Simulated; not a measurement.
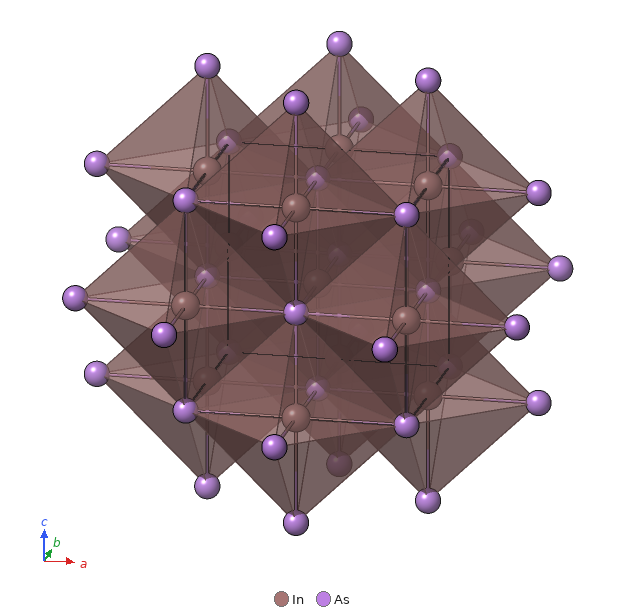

Polyhedral drawing of the structure, looking slightly off an axis. The lines enclose the drawn cell (a repeat of the simulation cell); boundary atoms appear with their images. A few atoms beyond the faces are included.

Cell constants: a = 5.84 Å, b = 5.83 Å, c = 5.67 Å, α = 89.92°, β = 91.01°, γ = 89.16°.

The composition is InAs.

> Which atoms are bonded to In?

Six As in an octahedral arrangement at about 2.8 to 2.9 Å.

> In how many dimensions do the bonds extend?

The bonds build a three-dimensional framework.

> What is the undistorted parent?

Strictly the space group is P-1 (No. 2, within 0.01 Å). It is a distorted form of a face-centred cubic structure, space group Fm-3m (No. 225) within 0.25 Å: rock salt (NaCl type).

> Name the polyhedra and say how they connect.

The polyhedra are InAs6 octahedra; they share corners and edges.

Source of the structure: a structure listed in the Materials Project. Earlier steps of the study may have refined or changed the cell and positions. The program was used for an electronic-structure calculation on it.

The PBE single point behind this (2 atoms in its input) took 18 s (wall time) on one thread (processor not recorded). Launch command: `dft run input.yaml --threads 1 --pin off --max-ram 1331MiB --backend cpu --events-out ev --progress --plain --runs-dir out`. The program was a development build.
